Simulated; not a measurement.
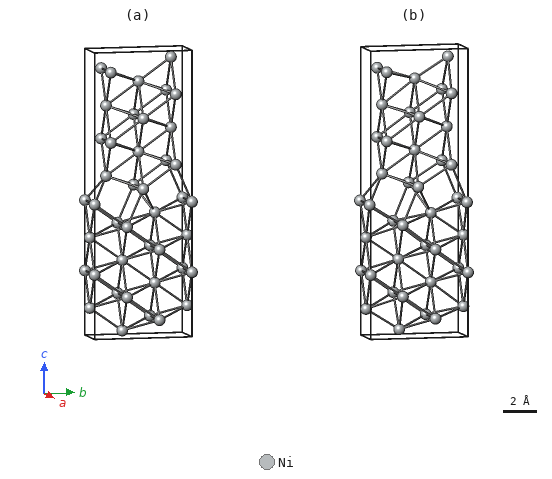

The structure of an interface cell of composition Ni before (left) and after (right) a relaxation, at one scale.

Style: ball-and-stick. Shown: the cell of the calculation, slightly off an axis.

Case: symmetric tilt boundary Sigma 3 (2 1 1), mirror between planes, shift [0, 0.5].

All numbers below come from an electronic-structure code, DFT PBE, scalar-relativistic, plane waves, PAW. (plane-wave cutoff 420 eV; k-point mesh 14 × 6 × 2; occupations gaussian; smearing width 0.1 eV; collinear spin; cell relaxed at fixed a, b, alpha, beta, gamma; force threshold 0.02 eV/Å; at most 60 steps)

> Summarise the run.

The run was cut off at its time limit before it had confirmed the relaxation, so the last structure need not be the relaxed one. The largest moves relative to the cell, 0.098 Å, are those of Ni atoms. The volume changes by +0.6 %, with a unchanged at 2.488 Å, b unchanged at 6.094 Å, c 17.537 → 17.649 Å (+0.6 %). Among the contacts that change: Ni–Ni 2.258 → 2.405 Å, Ni–Ni 2.488 → 2.559 Å, Ni–Ni 2.488 → 2.536 Å, Ni–Ni 2.488 → 2.443 Å. Over 2 geometry steps the energy falls by 0.490 eV per cell of the calculation. The largest force component goes from 1.3 to 0.029 eV/Å. Pressure: 1.70 GPa at the start and −0.37 GPa at the end. Cost: 39 min on 4 threads of Intel(R) Xeon(R) Platinum 8259CL CPU @ 2.50GHz (Skylake/Cascade Lake) (shared host), peak memory 6.5 GiB.
